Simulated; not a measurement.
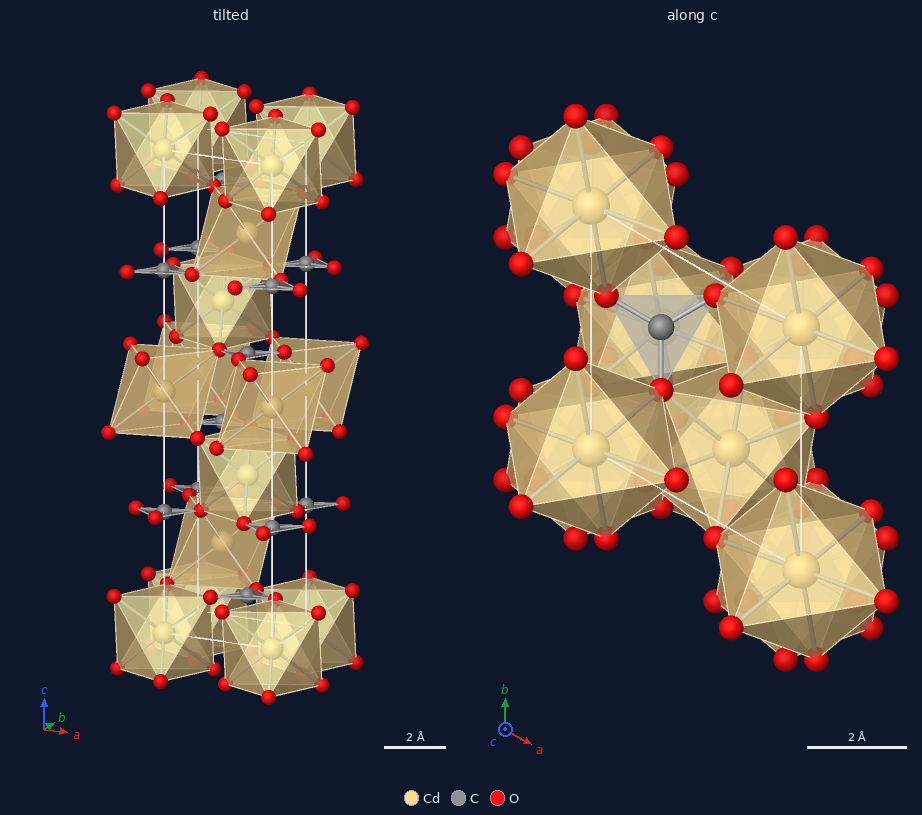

This polyhedral model is shown slightly off an axis and along the c axis. The conventional unit cell is outlined; an atom on or near a face, edge or corner is repeated at each equivalent position. Some neighbours outside the box are added.

CdCO₃, space group R-3c (No. 167), a = 4.94 Å, b = 4.94 Å, c = 16.30 Å, α = 90.00°, β = 90.00°, γ = 120.00°.

Theory: DFT, r2SCAN, plane waves, PAW. Numerical settings: plane-wave cutoff 500 eV, k-points about 0.25 Å⁻¹ apart, no spin polarisation.

Q: Classify it as metallic or gapped, with the value.

A: An insulator at this level, with a gap of 3.46 eV, indirect; the smallest direct gap is 4.39 eV.

Q: What does the calculation give for ε∞?

A: ε∞ averages 3.1.

The model was built from a structure as deposited in the Crystallography Open Database. Earlier steps of the study may have refined or changed the cell and positions. An electronic-structure calculation with the program was run on it.

PAW datasets: the set soft_1.

Run time: the run behind this (10 atoms in its input) took 2.2 min of wall time on 4 threads of Intel Xeon 6975P-C (Granite Rapids), with a peak memory of 3.1 GiB. The host was shared with other jobs. The program was a development build.
